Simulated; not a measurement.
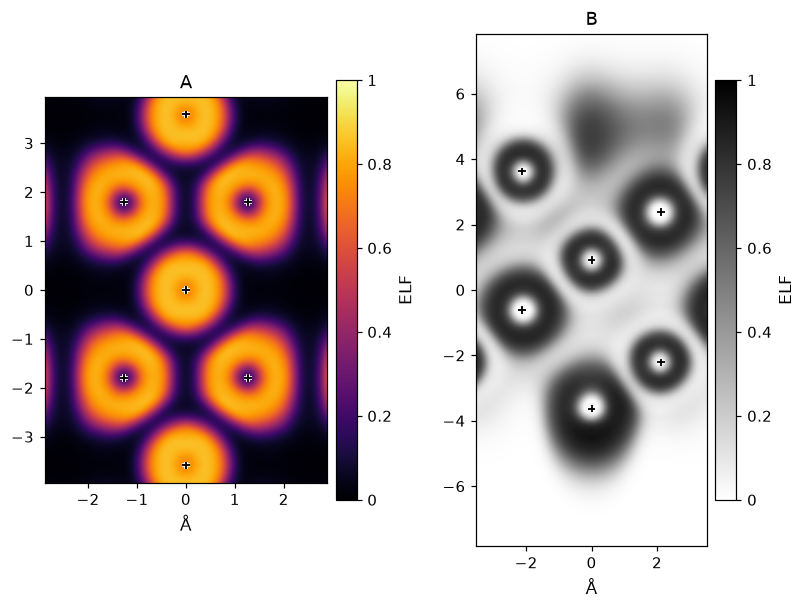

The ELF of 2 systems, each on a plane through atoms (crosses mark nuclei in the plane).

Level of theory: DFT PBE+D3(BJ), scalar-relativistic, plane waves, PAW.

System 1: ZrS (slab), the (110) plane of the calculation cell, a cut from vacuum to vacuum. 

```xyz
6
Lattice="3.6697 0.0000 0.0000 -1.8349 3.1781 0.0000 0.0000 0.0000 33.3243" Properties=species:S:1:pos:R:3 pbc="T T T"
S     0.0000    2.1187   19.0425
Zr    1.8349    1.0594   20.4501
S     0.0000    0.0000   22.0453
Zr    0.0000    2.1187   23.5926
S     1.8349    1.0594   25.0585
Zr    0.0000    0.0000   26.2932
```

System 2: HfO₂, the (011) plane of the conventional cell. Space group Fm-3m.

Q: Match each panel to its system.

A: Panel A is system 2, HfO₂: the plane holds Hf and O. Hf–O (2.20 Å): the ELF peaks at about 0.85 in the valence shell of O, 0.6 Å from its nucleus, and drops to about 0.15 between the two atoms (no shared electron pair shows on this line). Panel B is system 1, ZrS: the plane holds S and Zr. Zr–S (2.54 Å): the ELF peaks at about 0.85 in the valence shell of S, 0.8 Å from its nucleus, and is about 0.40 at the midpoint.

Wall-clock times: PBE+D3(BJ) cell relaxation (3 atoms), 2.6 s on 4 threads of Intel Xeon Platinum 8488C (Sapphire Rapids); PBE+D3(BJ) single point (6 atoms), 7.4 s on 4 threads of Arm Neoverse V2. The times give a sense of scale, and aren't a controlled comparison. The hosts were shared with other jobs. The program was a development build.
